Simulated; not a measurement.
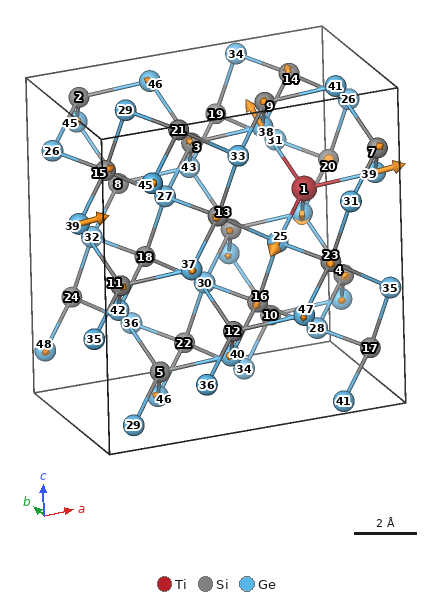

A relaxation of a defect cell of composition TiSi23Ge24. The starting structure is drawn; orange arrows show the displacements, 10 times their true length.

The picture is a ball-and-stick view of the cell of the calculation, seen slightly off an axis.

Case: Ti on a Si site (b), charge +0, atoms relaxed at the host's cell.

Computed with DFT PBE, scalar-relativistic, plane waves, PAW. Settings: plane-wave cutoff 420 eV; k-point mesh 2 × 2 × 2; occupations gaussian; smearing width 0.02 eV; mesh shifted by (0.5, 0.5, 0.5); collinear spin; atoms relaxed in a fixed cell; force threshold 0.025 eV/Å; at most 45 steps.

### What happened in the run?

The energy falls by 0.215 eV per cell of the calculation in 2 accepted moves (3 points after the start). Largest force component: 1.1 eV/Å at the start, 0.019 eV/Å at the end. 1 step only repeated the SCF at the same geometry. The largest moves, 0.11 Å, are those of Ge atoms. By element the largest moves are Ge 0.11 Å, Si 0.03 Å, Ti 0.01 Å. The cell stays as it was. Some distances before and after: Ge–Ti 2.419 → 2.522 Å, Ge–Ti 2.437 → 2.512 Å, Ge–Si 2.437 → 2.417 Å, Ge–Si 2.419 → 2.431 Å. Bond angles that change, for instance: Ge–Si–Ge 109.2° → 106.9°. The program noted that the starting moments weren't kept.

A run of the PBE relaxation behind this (48 atoms in its input) took 6.4 min of wall time on 4 threads of Arm Neoverse V1, with a peak memory of 4.8 GiB. Launch command: `dft run input.yaml --threads 4 --pin off --max-ram 6144MiB --backend cpu --events-out ev --progress --plain --runs-dir out`. The machine was shared, and the program was a development build.
